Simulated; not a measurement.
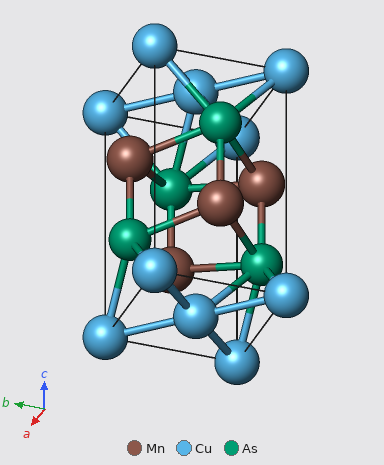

The figure gives a ball-and-stick picture of the atoms, viewed from a general direction. The lines enclose the conventional unit cell; boundary atoms appear with their images.

Read off the composition.

Answer. MnCuAs. The cell holds 2 Mn, 2 Cu, 2 As, counting shared atoms by their share.

To which lattice type does it belong?

Answer. Primitive tetragonal.

Which of the 230 space groups is it?

Answer. P4/nmm (No. 129), with Mn on 2c, Cu on 2a and As on 2c.

Which prototype does it follow?

Answer. PbFCl type.

Describe the bonded network.

Answer. The bonds build a three-dimensional framework.

Origin of the cell: a structure listed in the Materials Project. The geometry was optimised with DFT PBE, scalar-relativistic, plane waves, PAW.

Cost: the PBE cell relaxation behind this (6 atoms in its input) took 4 min on one thread of Arm Neoverse V1, with a peak memory of 0.55 GiB. The host was shared with other jobs. The program was a development build.
